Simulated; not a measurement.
System: LuSi15C16 (cell with a defect).

Input

```
crystal:
  lattice:
    - [-4.3567947893, 4.3567947893, -4.3567947893]
    - [4.3567947893, 4.3567947893, 4.3567947893]
    - [4.3567947893, -4.3567947893, -4.3567947893]
  atoms:
    - { symbol: Lu, position: [0.25, 0.25, 0.75], spin: 0.2 }
    - { symbol: Si, position: [0.0, 0.5, 0.75] }
    - { symbol: Si, position: [0.5, 0.25, 0.5] }
    - { symbol: Si, position: [0.75, 0.75, 0.75] }
    - { symbol: Si, position: [0.25, 0.5, 0.5] }
    - { symbol: Si, position: [0.5, 0.0, 0.75] }
    - { symbol: Si, position: [0.0, 0.75, 0.5] }
    - { symbol: Si, position: [0.75, 0.25, 0.25] }
    - { symbol: Si, position: [0.5, 0.5, 0.25] }
    - { symbol: Si, position: [0.75, 0.0, 0.5] }
    - { symbol: Si, position: [0.0, 0.25, 0.0] }
    - { symbol: Si, position: [0.25, 0.75, 0.25] }
    - { symbol: Si, position: [0.0, 0.0, 0.25] }
    - { symbol: Si, position: [0.75, 0.5, 0.0] }
    - { symbol: Si, position: [0.5, 0.75, 0.0] }
    - { symbol: Si, position: [0.25, 0.0, 0.0] }
    - { symbol: C, position: [0.25, 0.25, 0.5], spin: 0.2 }
    - { symbol: C, position: [0.0, 0.5, 0.5] }
    - { symbol: C, position: [0.5, 0.25, 0.25] }
    - { symbol: C, position: [0.75, 0.75, 0.5] }
    - { symbol: C, position: [0.25, 0.5, 0.25] }
    - { symbol: C, position: [0.5, 0.0, 0.5] }
    - { symbol: C, position: [0.0, 0.75, 0.25] }
    - { symbol: C, position: [0.75, 0.25, 0.0] }
    - { symbol: C, position: [0.5, 0.5, 0.0], spin: 0.2 }
    - { symbol: C, position: [0.75, 0.0, 0.25] }
    - { symbol: C, position: [0.0, 0.25, 0.75], spin: 0.2 }
    - { symbol: C, position: [0.25, 0.75, 0.0] }
    - { symbol: C, position: [0.0, 0.0, 0.0] }
    - { symbol: C, position: [0.75, 0.5, 0.75] }
    - { symbol: C, position: [0.5, 0.75, 0.75] }
    - { symbol: C, position: [0.25, 0.0, 0.75], spin: 0.2 }
  host:
    lattice:
      - [0.0, 2.1783973946, 2.1783973946]
      - [2.1783973946, 0.0, 2.1783973946]
      - [2.1783973946, 2.1783973946, 0.0]
    atoms:
      - { symbol: Si, position: [0.25, 0.25, 0.25] }
      - { symbol: C, position: [0.0, 0.0, 0.0] }
basis:
  ecutwfc: 420
  xc_grid: 2
kpoints:
  mp_grid: { grid: [2, 2, 2], shift: [0.5, 0.5, 0.5] }
hamiltonian:
  xc: pbesol
scf:
  occupations: { method: gaussian, width: 0.02 }
  lower_state_search: "off"
output:
  forces: true
  stress: false
  eigenvalues: true
  populations: true
  charged_corrections:
    defect_position: [0.25, 0.25, 0.75]
    epsilon: [[10.4361, 0.0, 0.0], [0.0, 10.4361, 0.0], [0.0, 0.0, 10.4361]]
  write_density: true
  write_potential: true
  elf: true
  volumetric_format: npy
magnetization:
  spin_polarized: true
relax:
  adjacent_minimum: "off"
  f_tol: 0.03
  max_steps: 40
```

Launched as:

```sh
dft run input.yaml --threads 8 --pin off --max-ram 16384MiB --backend cpu --events-out ev --progress --plain --runs-dir out
```

The fields are those of the run's last geometry, not of the input's.

Spin-polarised.

Level of theory: DFT PBEsol, scalar-relativistic, plane waves, PAW.

Q: What can the converged valence pseudo-density and electron localisation function tell about the bonding?

A: Si–C (1.84 Å): the density is about 0.93 e/Å³ at the midpoint; the ELF peaks at about 0.90 between the atoms.
Lu–C (2.16 Å): ρ at the midpoint is about 0.68 e/Å³; the ELF peaks at about 0.80 in the valence shell of C, 0.6 Å from its nucleus, and is about 0.25 at the midpoint: no shared electron pair shows on this line.
Si–C (1.88 Å): ρ is about 0.88 e/Å³ halfway; the ELF peaks at about 0.95 between the atoms.

Q: Does the calculation make it a metal, or give it a gap?

A: It has no gap at the Fermi level in this calculation.

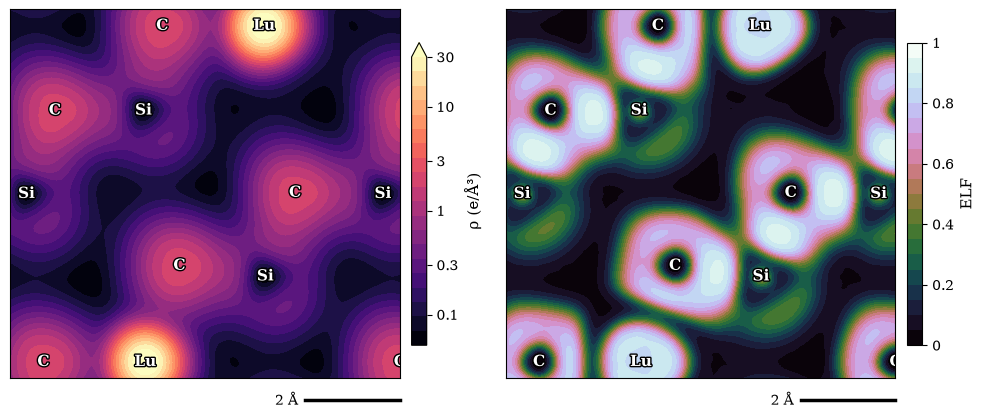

Computed valence pseudo-density and electron localisation function on the (011̄) plane of the calculation cell, in this order. 

In a PAW calculation such maps are meaningful between the atoms, not at the nuclei.

Timing: the PBEsol relaxation behind this (32 atoms in its input) took 19 s on 8 threads of Arm Neoverse V2, with a peak memory of 1 GiB. The machine was shared, and the program was a development build.
